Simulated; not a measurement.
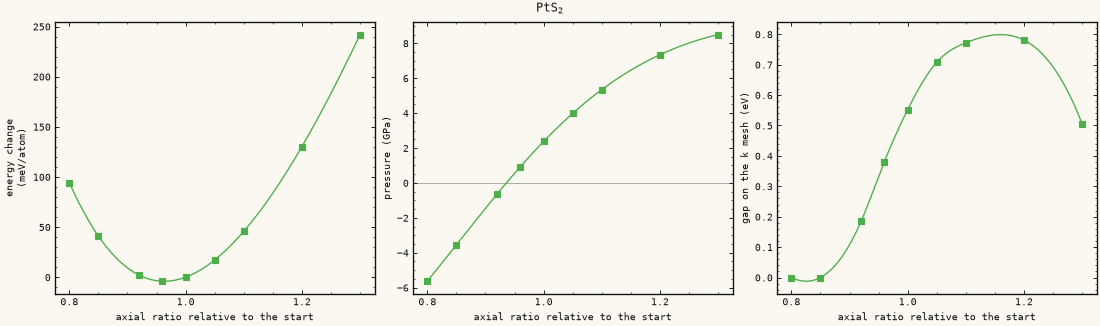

Computed with an electronic-structure code: deformation of a crystal at fixed volume, lengths along the axis scaled against those across it, fractional coordinates fixed, by plane-wave density functional theory with PAW datasets, free energies less that of the undisturbed cell, pressure positive in compression; scalar-relativistic. Level: PBE, no spin polarisation.

| setting | value |
| --- | --- |
| wave cutoff | 420 eV |
| k mesh | 12×12×8 |
| occupations | Gaussian |
| smearing width | 0.05 eV |
| k shift | (0, 0, 0) (mesh steps) |
| start | as given |
| path | axial |
| axis direction | (0, 0, 1) (Cartesian unit vector) |

Starting cell:
```yaml
crystal:
  lattice:
    - [3.54320, 0.00000, 0.00000]
    - [-1.77160, 3.06850, 0.00000]
    - [0.00000, 0.00000, 5.03880]
  atoms:
    - { symbol: Pt, position: [0.00000, 0.00000, 0.00000] }
    - { symbol: S, position: [0.33333, 0.66667, 0.25000] }
    - { symbol: S, position: [0.66667, 0.33333, 0.75000] }
```

Energy change, pressure and gap on the k mesh against relative axial ratio for PtS₂, space group P-3m1 (No. 164).

The energy change is 94 meV/atom at relative axial ratio 0.80 and 242 meV/atom at 1.30; the lowest computed point is at relative axial ratio 0.96 (−4 meV/atom), and no other minimum shows. The pressure rises from −5.6 GPa at relative axial ratio 0.80 to 8.5 GPa at 1.30, and changes sign near 0.94. The gap on the k mesh is zero at relative axial ratio 0.80 and 0.85 and open elsewhere, at most 0.781 eV at 1.20.

Limits of the calculation: gap closes along the scan on a mesh chosen for the insulator; reference crystal is not relaxed; the atomic fractions, and in a volume scan the shape, are frozen while scaling, which makes layered, chain and framework solids too stiff.

Timing: 9 of the runs behind this (PBE single point; inputs of 3 atoms) took 2.8 to 3.4 s of wall time each (median 3.1 s), on one thread of Intel Xeon 6975P-C (Granite Rapids). Launch command: `dft run input.yaml --threads 1 --pin off --max-ram 2560MiB --backend cpu --events-out ev --progress --plain --runs-dir out`. The hosts were shared, and the program was a development build.
